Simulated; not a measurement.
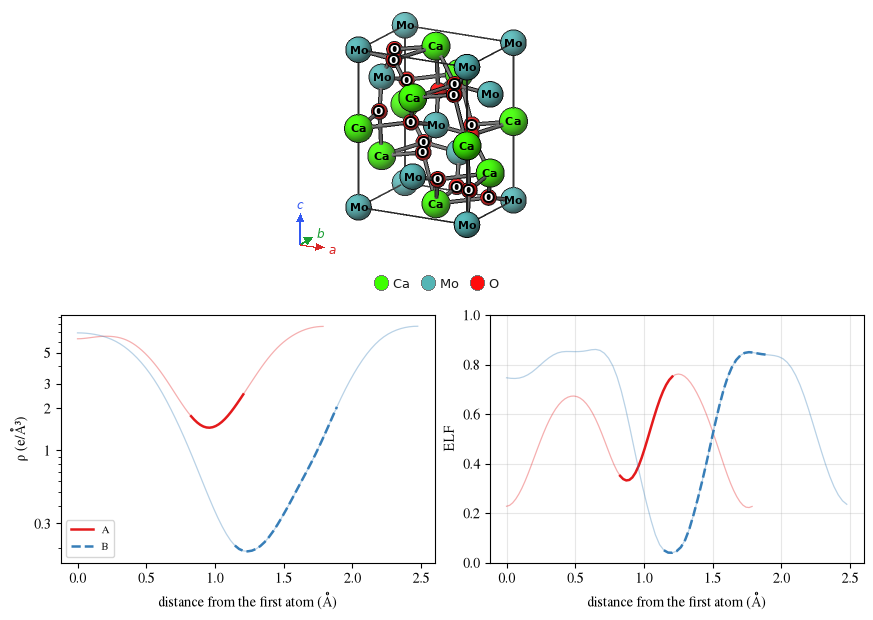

*CaMoO$_{4}$. Valence pseudo-density and ELF along straight lines between neighbouring atoms. Thin, pale parts lie inside the atomic spheres. The structure is drawn too.*

Space group I4₁/a; a cell that goes back to a database of computed crystals (as listed there, or changed since), not necessarily the ambient phase; computed without spin polarisation.

Level of theory: DFT PBE, scalar-relativistic, plane waves, PAW.

The density is the valence pseudo-density of a PAW calculation; it isn't the true density close to the nuclei.

Which curve belongs to which contact (Ca–O and Mo–O)? The first atom named is at distance zero.

Answer. Curve A: Mo–O (1.79 Å): ρ at the midpoint is about 1.5 e/Å³; the ELF peaks at about 0.75 in the valence shell of O, 0.5 Å from its nucleus, and drops to about 0.35 between the two atoms. Curve B: Ca–O (2.48 Å): ρ at the midpoint is about 0.19 e/Å³; the ELF peaks at about 0.85 in the valence shell of O, 0.7 Å from its nucleus, and drops to about 0.05 between the two atoms: an ionic contact with no shared pair.

Timing: a run of the PBE single point behind this (24 atoms in its input) took 2.7 s (wall time) on 8 threads of Arm Neoverse V1, with a peak memory of 0.86 GiB. The command was `dft run input.yaml --threads 8 --pin off --max-ram 14336MiB --backend cpu --events-out ev --progress --plain --runs-dir out`. The host was shared with other jobs. The program was a development build.
